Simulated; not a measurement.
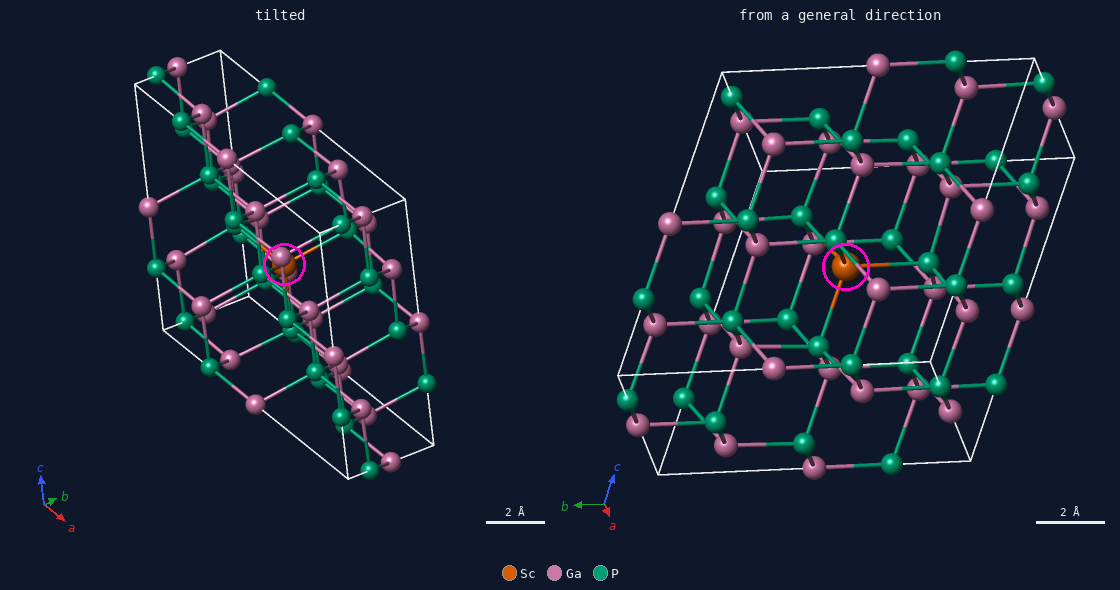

Ball-and-stick drawing of the structure, looking slightly off an axis and from a general direction. The edges of the supercell are marked. The host is GaP, in a cell of 32 sites, and the cell is neutral. A ring marks the defect's site.

**Which defect is modelled here, and what are its neighbours?**

Scandium on a gallium site (a substitutional impurity). It is bonded to four P in a tetrahedral arrangement at about 2.5 Å.

The atoms were relaxed in the host's cell with DFT PBE, scalar-relativistic, plane waves, PAW.

The PBE relaxation behind this (32 atoms in its input) took 16 s of wall time on 8 threads of Arm Neoverse V2, with a peak memory of 1.5 GiB. The machine was shared, and the program was a development build.
